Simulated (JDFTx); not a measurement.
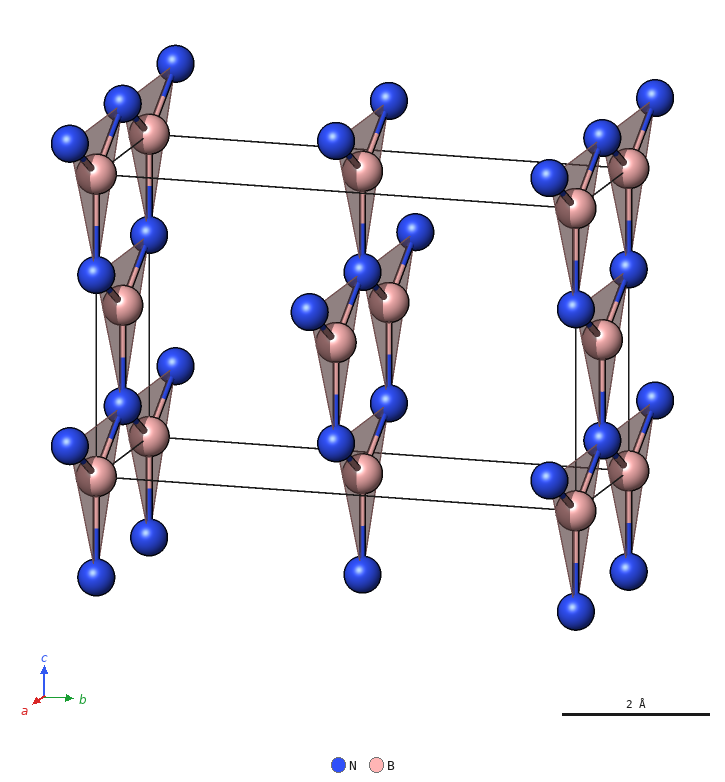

**Figure 1.** The structure as given in the input (polyhedral view of the cell 4 times as large as that of the calculation, set on its symmetry axes, seen slightly off an axis; polyhedra are completed across the faces of the cell).

BN: single-point calculation at one volume of an equation of state

System: BN (Fmm2, 2 atoms in the cell).
Method: Kohn-Sham DFT of a periodic cell, PBE, PseudoDojo-SR-PBE-0.5-standard, no spin polarisation (JDFTx 1.7.0 (patched build)).

The structure derives from a Materials Project entry. It belongs to a series of runs on one base structure; here: volume scaled by 0.94.

### Input file
```
lattice \
    0.0000000000     2.3169580873     2.3169580873 \
    6.4703520145     0.0000000000     6.4703520145 \
    4.0097586313     4.0097586313     0.0000000000
coords-type Lattice
ion N      0.6666513400     0.6666513400     0.3333486600 1
ion B      0.0000486500     0.0000486500     0.9999513500 1

ion-species pseudo/N.upf
ion-species pseudo/B.upf
elec-cutoff 42 336
elec-ex-corr gga-PBE
kpoint-folding 13 13 13
elec-smearing Fermi 0.0018374661
elec-n-bands 9
electronic-SCF nIterations 100 energyDiffThreshold 1e-09
electronic-minimize nIterations 30 energyDiffThreshold 1e-7
forces-output-coords Cartesian

dump-name run.$VAR
dump End Ecomponents EigStats BandEigs Kpoints Forces Stress
```

Launch command:
```bash
jdftx -c 1 -i BN.in -o BN.out
```

### Output
```
*************** JDFTx 1.7.0 (patched build) ***************

Input parsed successfully to the following command list (including defaults):
[... the input with its defaults ...]

---------- Setting up symmetries ----------

Non-trivial transmission matrix:
[   1   0   0  ]
[   0   1   0  ]
[  -1   0   1  ]
with reduced lattice vectors:
[     -2.316958      2.316958      2.316958  ]
[      0.000000      0.000000      6.470352  ]
[      4.009759      4.009759      0.000000  ]

Found 8 point-group symmetries of the bravais lattice
Found 4 space-group symmetries with basis
Applied RMS atom displacement 0 bohrs to make symmetries exact.

---------- Initializing the Grid ----------
R =
[            0      2.31696      2.31696  ]
[      6.47035            0      6.47035  ]
[      4.00976      4.00976            0  ]
unit cell volume = 120.225
G =
[   -1.35591   0.485537   0.783487  ]
[    1.35591  -0.485537   0.783487  ]
[    1.35591   0.485537  -0.783487  ]
Minimum fftbox size, Smin = [  64  40  60  ]
Chosen fftbox size, S = [  64  64  64  ]

---------- Initializing tighter grid for wavefunction operations ----------
R =
[            0      2.31696      2.31696  ]
[      6.47035            0      6.47035  ]
[      4.00976      4.00976            0  ]
unit cell volume = 120.225
G =
[   -1.35591   0.485537   0.783487  ]
[    1.35591  -0.485537   0.783487  ]
[    1.35591   0.485537  -0.783487  ]
Minimum fftbox size, Smin = [  48  28  44  ]
Chosen fftbox size, S = [  48  48  48  ]

---------- Exchange Correlation functional ----------
Initalized PBE GGA exchange.
Initalized PBE GGA correlation.

---------- Setting up pseudopotentials ----------
Width of ionic core gaussian charges (only for fluid interactions / plotting) set to 0

Reading pseudopotential file 'pseudo/N.upf':
  'N' pseudopotential, 'PBE' functional
  Generated using ONCVPSP code by D. R. Hamann
  5 valence electrons, 2 orbitals, 4 projectors, 1001 radial grid points, with lMax = 1
    2S    l: 0   occupation:  2.0   eigenvalue: -0.682907
    2P    l: 1   occupation:  3.0   eigenvalue: -0.260548
  Core radius for overlap checks: 1.31 bohrs.

Reading pseudopotential file 'pseudo/B.upf':
  'B' pseudopotential, 'PBE' functional
  Generated using ONCVPSP code by D. R. Hamann
  3 valence electrons, 2 orbitals, 4 projectors, 1001 radial grid points, with lMax = 1
    2S    l: 0   occupation:  2.0   eigenvalue: -0.347027
    2P    l: 1   occupation:  1.0   eigenvalue: -0.132548
  Core radius for overlap checks: 1.18 bohrs.

Initialized 2 species with 2 total atoms.

Folded 1 k-points by 13x13x13 to 2197 k-points.

---------- Setting up k-points, bands, fillings ----------
Adding inversion symmetry to k-mesh for non-inversion-symmetric unit cell.
Reduced to 343 k-points under symmetry.
Computing the number of bands and number of electrons
Calculating initial fillings.
nElectrons:   8.000000   nBands: 9   nStates: 343

----- Setting up reduced wavefunction bases (one per k-point) -----
average nbasis = 1562.951 , ideal nbasis = 1563.012

---------- Setting up ewald sum ----------
Optimum gaussian width for ewald sums = 1.737207 bohr.
Real space sum over 2197 unit cells with max indices [  6  6  6  ]
Reciprocal space sum over 3315 terms with max indices [  8  6  7  ]

---------- Allocating electronic variables ----------
Initializing wave functions:  linear combination of atomic orbitals
Note: number of bands (9) exceeds available atomic orbitals (8)
N pseudo-atom occupations:   s ( 2 )  p ( 3 )
B pseudo-atom occupations:   s ( 2 )  p ( 1 )
	FillingsUpdate:  mu: +0.293704547  nElectrons: 8.000000
LCAOMinimize: Iter:   0  F: -12.7756139894397300  |grad|_K:  2.738e-03  alpha:  1.000e+00
	FillingsUpdate:  mu: +0.225099670  nElectrons: 8.000000
LCAOMinimize: Iter:   1  F: -12.8225032724931332  |grad|_K:  2.625e-04  alpha:  3.950e-01  linmin: -5.601e-01  cgtest:  9.339e-01
LCAOMinimize: Encountered beta<0, resetting CG.
[... 6 lines of inner loops ...]
LCAOMinimize: Iter:   4  F: -12.8229586230527541  |grad|_K:  2.669e-07  alpha:  4.616e-01  linmin:  3.085e-05  cgtest: -6.566e-05
	FillingsUpdate:  mu: +0.215804217  nElectrons: 8.000000
LCAOMinimize: Iter:   5  F: -12.8229586239205169  |grad|_K:  1.144e-08  alpha:  8.772e-01  linmin:  2.298e-03  cgtest: -5.200e-03
LCAOMinimize: Converged (|Delta F|<1.000000e-06 for 2 iters).

-------- Electronic minimization -----------
Will mix electronic density at each iteration.
	FillingsUpdate:  mu: +0.215804217  nElectrons: 8.000000
	FillingsUpdate:  mu: +0.206682949  nElectrons: 8.000000
SCF: Cycle:  0   F: -12.908695642997179   dF: -8.574e-02   |Residual|: 9.629e-02   |deigs|: 1.230e-01
	FillingsUpdate:  mu: +0.215906159  nElectrons: 8.000000
SCF: Cycle:  1   F: -12.911386339179336   dF: -2.691e-03   |Residual|: 5.069e-02   |deigs|: 1.978e-02
	FillingsUpdate:  mu: +0.225032994  nElectrons: 8.000000
SCF: Cycle:  2   F: -12.912479516301525   dF: -1.093e-03   |Residual|: 7.010e-03   |deigs|: 1.649e-02
	FillingsUpdate:  mu: +0.225481542  nElectrons: 8.000000
SCF: Cycle:  3   F: -12.912490994375446   dF: -1.148e-05   |Residual|: 3.523e-03   |deigs|: 1.575e-03
	FillingsUpdate:  mu: +0.226601892  nElectrons: 8.000000
SCF: Cycle:  4   F: -12.912497848233004   dF: -6.854e-06   |Residual|: 7.681e-04   |deigs|: 1.645e-03
	FillingsUpdate:  mu: +0.226727902  nElectrons: 8.000000
SCF: Cycle:  5   F: -12.912498358781757   dF: -5.105e-07   |Residual|: 3.666e-04   |deigs|: 3.042e-04
	FillingsUpdate:  mu: +0.226782095  nElectrons: 8.000000
SCF: Cycle:  6   F: -12.912498487241052   dF: -1.285e-07   |Residual|: 3.353e-05   |deigs|: 2.145e-04
	FillingsUpdate:  mu: +0.226777072  nElectrons: 8.000000
SCF: Cycle:  7   F: -12.912498504066976   dF: -1.683e-08   |Residual|: 2.920e-05   |deigs|: 1.615e-04
	FillingsUpdate:  mu: +0.226779281  nElectrons: 8.000000
SCF: Cycle:  8   F: -12.912498509198141   dF: -5.131e-09   |Residual|: 2.237e-05   |deigs|: 2.695e-04
	FillingsUpdate:  mu: +0.226776219  nElectrons: 8.000000
SCF: Cycle:  9   F: -12.912498510396389   dF: -1.198e-09   |Residual|: 9.925e-06   |deigs|: 1.826e-04
	FillingsUpdate:  mu: +0.226775913  nElectrons: 8.000000
SCF: Cycle: 10   F: -12.912498510741070   dF: -3.447e-10   |Residual|: 1.956e-06   |deigs|: 1.826e-04
	FillingsUpdate:  mu: +0.226775886  nElectrons: 8.000000
SCF: Cycle: 11   F: -12.912498510816201   dF: -7.513e-11   |Residual|: 1.769e-06   |deigs|: 1.167e-04
SCF: Converged (|Delta E|<1.000000e-09 for 2 iters).

Setting wave functions to eigenvectors of Hamiltonian

# Stress tensor in Cartesian coordinates [Eh/a0^3]:
[ -0.000934715            0            0  ]
[            0  -7.6014e-05            0  ]
[            0            0 -0.000935564  ]

# Ionic positions in lattice coordinates:
ion N   0.666651340000000   0.666651340000000   0.333348660000000 1
ion B   0.000048650000000   0.000048650000000   0.999951350000000 1

# Forces in Cartesian coordinates:
force N  -0.000000000000000  -0.000000000000000  -0.000245492954363 1
force B   0.000000000000000   0.000000000000000   0.000245387662721 1

# Energy components:
   Eewald =       -8.7891917670733992
       EH =        4.4679032390906492
     Eloc =      -13.1372573233215864
      Enl =       -1.0990458378646031
      Exc =       -4.3787448453861932
 Exc_core =        0.4926730951670498
       KE =        9.5311649285718900
-------------------------------------
     Etot =      -12.9124985108161958
       TS =        0.0000000000000053
-------------------------------------
        F =      -12.9124985108162011

IonicMinimize: Iter:   0  F: -12.912498510816201  |grad|_K:  1.417e-04
IonicMinimize: None of the convergence criteria satisfied after 0 iterations.

#--- Lowdin population analysis ---
# oxidation-state N -0.386
# oxidation-state B +0.443

Dumping 'run.eigStats' ...
	eMin: -0.490581 at state 0 ( [ +0.000000 +0.000000 +0.000000 ] spin 0 )
	HOMO: +0.179961 at state 338 ( [ +0.461538 +0.307692 -0.153846 ] spin 0 )
	mu  : +0.226776
	LUMO: +0.325896 at state 47 ( [ +0.000000 +0.461538 +0.461538 ] spin 0 )
	eMax: +0.970634 at state 185 ( [ +0.153846 +0.461538 -0.307692 ] spin 0 )
	HOMO-LUMO gap: +0.145936
	Optical gap  : +0.177420 at state 37 ( [ +0.000000 +0.307692 +0.307692 ] spin 0 )
Done!
```

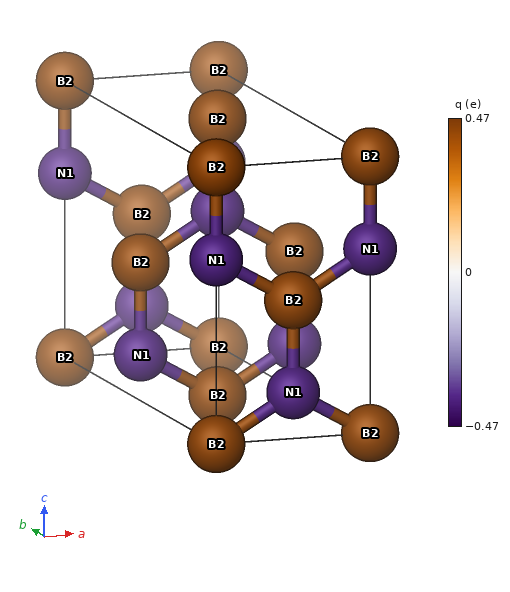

**Figure 2.** Löwdin charges, as the colour of each atom (ball-and-stick view of the cell 4 times as large as that of the calculation, set on its symmetry axes, seen slightly off an axis; atoms are numbered from 1 in the order of the input). By element: N −0.39 and B +0.44 e.

### Results in brief

```json
{"quantity": "outcome", "value": "converged"}
{"quantity": "space group (tolerance 0.01 Å)", "value": "Fmm2 (42)"}
{"quantity": "electrons treated", "value": "8"}
{"quantity": "free energy", "value": "−351.3670 eV"}
{"quantity": "gap on the k-point mesh", "value": "3.97 eV"}
{"quantity": "pressure", "value": "19.09 GPa"}
{"quantity": "largest force (length of the vector)", "value": "0.013 eV/Å"}
{"quantity": "hardware", "value": "1 thread of AMD EPYC (Zen 4), 16 GiB of memory available, shared host"}
{"quantity": "wall time", "value": "4.9 min"}
{"quantity": "peak memory", "value": "0.26 GiB"}
```
